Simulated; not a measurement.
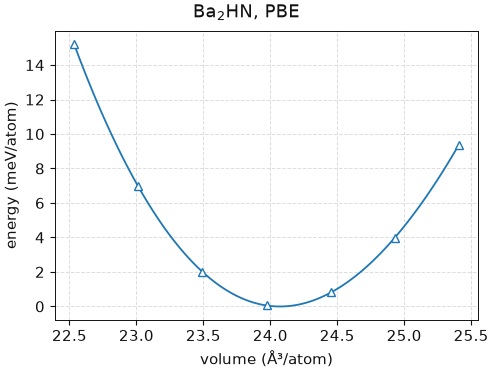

Plotted: energy against volume for Ba₂HN, space group R-3m (No. 166).

Starting cell:
```cif
data_structure
_symmetry_space_group_name_H-M 'P 1'
_symmetry_Int_Tables_number 1
_cell_length_a 7.2156
_cell_length_b 7.2156
_cell_length_c 7.2156
_cell_angle_alpha 32.398
_cell_angle_beta 32.398
_cell_angle_gamma 32.398
_cell_volume 95.89
loop_
_atom_site_label
_atom_site_type_symbol
_atom_site_fract_x
_atom_site_fract_y
_atom_site_fract_z
_atom_site_occupancy
Ba1 Ba 0.75996 0.75996 0.75996 1
Ba2 Ba 0.24004 0.24004 0.24004 1
N1 N 0.50000 0.50000 0.50000 1
H1 H 0.00000 0.00000 0.00000 1
```

Method: plane-wave DFT, no spin polarisation; energies at scaled volumes of the given cell, shape and fractions fixed, counted from the fit's minimum, third-order Birch-Murnaghan fit. Level: PBE.

k mesh 8×8×8; occupations Fermi–Dirac; smearing width 0.05 eV; potentials built-in PAW; wave cutoff 420 eV; density cutoff 1680 eV.

From this curve and the settings, what does the calculation give for the pressure at the same points?

The pressure falls from 3.35 GPa at volume 22.53 Å³/atom to −2.15 GPa at 25.41 Å³/atom, and changes sign near 24.08 Å³/atom.

```
volume (Å³/atom)  pressure (GPa)
           22.53            3.35
           23.01            2.19
           23.49            1.14
           23.97            0.19
           24.45           -0.67
           24.93           -1.45
           25.41           -2.15
```

Caveats: the atomic fractions, and in a volume scan the shape, are frozen while scaling, which makes layered, chain and framework solids too stiff.

Cost: the PBE equation of state behind this (4 atoms in its input) took 26 s on 2 threads of Arm Neoverse V1. The host was shared, so the time is rough. The program was a development build.
